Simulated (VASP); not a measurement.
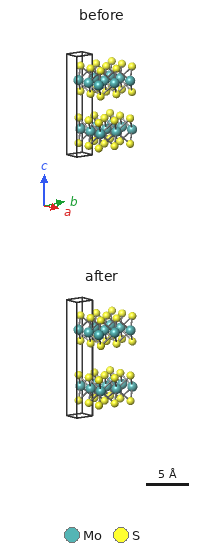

The structure of solid MoS2 (set up in P6_3/mmc) before (top) and after (bottom) a relaxation, at one scale.

A ball-and-stick model of the cell of the calculation, repeated 3 × 3 × 1 with one cell outlined, seen slightly off an axis.

The run lets cell and atoms move.

The calculation used Kohn-Sham DFT of a periodic cell, PBE, VASP PAW PBE potentials, recommended in VASP.

Input file:
```
SYSTEM = MoS2
ALGO = Normal
EDIFF = 1E-7
EDIFFG = -0.01
ENCUT = 600
GGA = PE
IBRION = 2
ISIF = 3
ISMEAR = 0
KPAR = 2
LASPH = .True.
LCHARG = .False.
LREAL = .False.
LWAVE = .False.
NELM = 60
NSW = 40
PREC = Accurate
SIGMA = 0.02
```

Launched with:
```bash
cat potpaw_PBE.64/Mo_sv/POTCAR potpaw_PBE.64/S/POTCAR > POTCAR
mpirun -np 2 vasp_std > vasp.out
```

Question: Describe what moved and what it gained.

Answer: The relaxation stopped without meeting its thresholds, so the last structure isn't shown to be converged. The largest moves relative to the cell, 0.24 Å, are those of S atoms. Mo stays in place. The drawn cell changes as follows: a = b 3.169 → 3.185 Å (+0.5 %), c 12.324 → 14.191 Å (+15.2 %); the volume changes by +16.3 %. Some distances before and after: Mo–S 2.408 → 2.412 Å. The space group stays P6_3/mmc (No. 194). The energy falls by 15.4 meV per atom in 39 geometry steps. Largest force component: 0.079 eV/Å at the start, 0.0069 eV/Å at the end. Pressure: 1.86 GPa at the start and 0.04 GPa at the end. The volume changes by over a tenth within one run on a fixed set of plane waves, so the end point should be relaxed again from the new cell.

Limits of the set-up: without a dispersion correction the spacing of layers or molecules that only dispersion holds together is unreliable.

Run time: the PBE cell relaxation behind this (6 atoms in its input) lasted 20 min of wall time on 2 MPI ranks of Intel Xeon Platinum 8559C (Emerald Rapids). The host was shared, so the time is rough.
